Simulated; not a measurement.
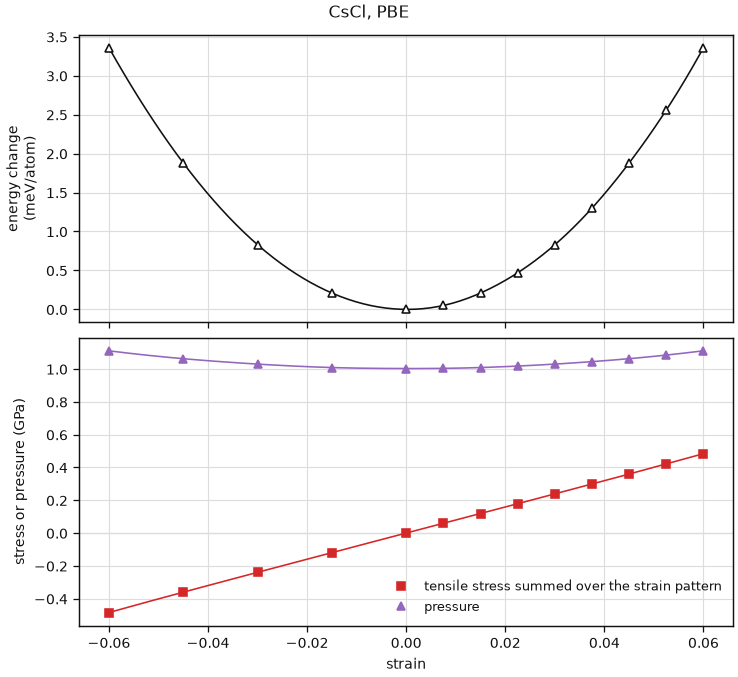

The figure shows the energy change, tensile stress summed over the strain pattern and pressure against strain for CsCl, space group Pm-3m (No. 221).

The given structure:
```xyz
2
Lattice="4.1230 0.0000 0.0000 0.0000 4.1230 0.0000 0.0000 0.0000 4.1230" Properties=species:S:1:pos:R:3 pbc="T T T"
Cs    0.0000    0.0000    0.0000
Cl    2.0615    2.0615    2.0615
```

Computed with an electronic-structure code: homogeneous strain of a crystal along one Voigt pattern with engineering shear, fractional coordinates fixed, by plane-wave density functional theory with PAW datasets, free energies less that of the undisturbed cell, pressure positive in compression; scalar-relativistic. Level: PBE, no spin polarisation.

wave cutoff 420 eV; k mesh 6×6×6; occupations Gaussian; smearing width 0.05 eV; k shift (0, 0, 0) (mesh steps); start as given; strain pattern (0, 0, 0, 0, 1, 0) (xx yy zz yz xz xy with engineering shear).

The points at strain −0.045, −0.015, 0.03 and 0.06 follow from computed ones by symmetry.

### At which strain is the energy change least?

The lowest computed point is at strain 0.0000 (0.00 meV/atom), and no other minimum shows.

### What does the tensile stress summed over the strain pattern do across the range?

It rises from −0.484 GPa at strain −0.0600 to 0.484 GPa at 0.0600, and changes sign near 0.000.

Limits of the calculation: reference crystal is not relaxed.

The computed values:

```json
{"strain": "-0.0600", "energy change (meV/atom)": "3.36", "tensile stress summed over the strain pattern (GPa)": "-0.484", "pressure (GPa)": "1.111"}
{"strain": "-0.0450", "energy change (meV/atom)": "1.88", "tensile stress summed over the strain pattern (GPa)": "-0.360", "pressure (GPa)": "1.063"}
{"strain": "-0.0300", "energy change (meV/atom)": "0.83", "tensile stress summed over the strain pattern (GPa)": "-0.239", "pressure (GPa)": "1.030"}
{"strain": "-0.0150", "energy change (meV/atom)": "0.21", "tensile stress summed over the strain pattern (GPa)": "-0.119", "pressure (GPa)": "1.009"}
{"strain": "0.0000", "energy change (meV/atom)": "0.00", "tensile stress summed over the strain pattern (GPa)": "0.000", "pressure (GPa)": "1.003"}
{"strain": "0.0075", "energy change (meV/atom)": "0.05", "tensile stress summed over the strain pattern (GPa)": "0.059", "pressure (GPa)": "1.004"}
{"strain": "0.0150", "energy change (meV/atom)": "0.21", "tensile stress summed over the strain pattern (GPa)": "0.119", "pressure (GPa)": "1.009"}
{"strain": "0.0225", "energy change (meV/atom)": "0.47", "tensile stress summed over the strain pattern (GPa)": "0.179", "pressure (GPa)": "1.018"}
{"strain": "0.0300", "energy change (meV/atom)": "0.83", "tensile stress summed over the strain pattern (GPa)": "0.239", "pressure (GPa)": "1.030"}
{"strain": "0.0375", "energy change (meV/atom)": "1.30", "tensile stress summed over the strain pattern (GPa)": "0.299", "pressure (GPa)": "1.045"}
{"strain": "0.0450", "energy change (meV/atom)": "1.88", "tensile stress summed over the strain pattern (GPa)": "0.360", "pressure (GPa)": "1.063"}
{"strain": "0.0525", "energy change (meV/atom)": "2.56", "tensile stress summed over the strain pattern (GPa)": "0.422", "pressure (GPa)": "1.085"}
{"strain": "0.0600", "energy change (meV/atom)": "3.36", "tensile stress summed over the strain pattern (GPa)": "0.484", "pressure (GPa)": "1.111"}
```

Run times: 9 of the runs behind this (PBE single point; inputs of 2 atoms) took 1.5 to 3.6 s of wall time each (median 2.8 s), on one thread of Arm Neoverse V1. Launch command: `dft run input.yaml --threads 1 --pin off --max-ram 2560MiB --backend cpu --events-out ev --progress --plain --runs-dir out`. The hosts were shared with other jobs. The program was a development build.
